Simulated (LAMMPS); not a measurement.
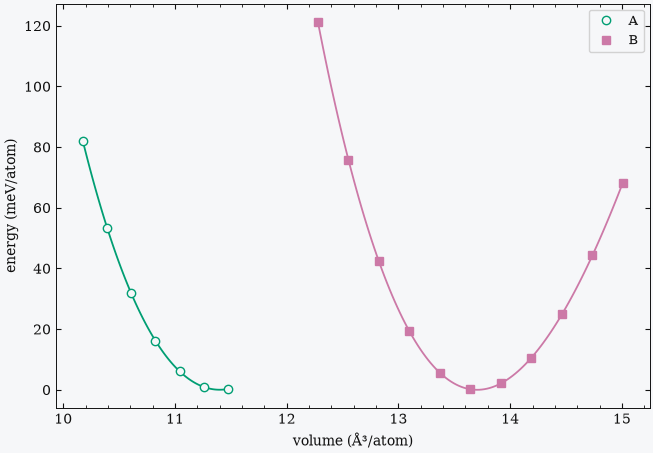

The figure compares two calculations of the energy against volume, each curve from its own zero. The first is for CuPt, space group R-3m (No. 166).

The cell holds 2 atoms.

Computed with LAMMPS 22 Jul 2025 update 4: interatomic potential or force field; energies at scaled volumes of the given cell, shape and fractions fixed unless a setting frees them, counted from the fit's minimum, third-order Birch-Murnaghan fit.

```csv
setting,value
method,MEAM
potentials,library.meam
```

In the second, Pt is replaced by Ni on all its sites, which gives CuNi in the same structure.

Question: Which of A and B is the second calculation, and what did the change do?

Answer: A. The equilibrium volume falls from 13.70 to 11.40 Å³/atom (−17 %) and the bulk modulus falls from 211 to 163 GPa (−23 %).

For both, limits of the calculation: cross terms by mixing rule; the atomic fractions, and in a volume scan the shape, are frozen while scaling, which makes layered, chain and framework solids too stiff.

V0 and the bulk modulus come from third-order Birch–Murnaghan fits.

Of two timed runs behind this, the shorter needed 0.09 s of wall time and the longer 0.1 s, on one thread of Arm Neoverse V1 or Arm Neoverse V2. Launch command: `lmp -in in.lammps -log none -nocite`. The hosts were shared with other jobs.
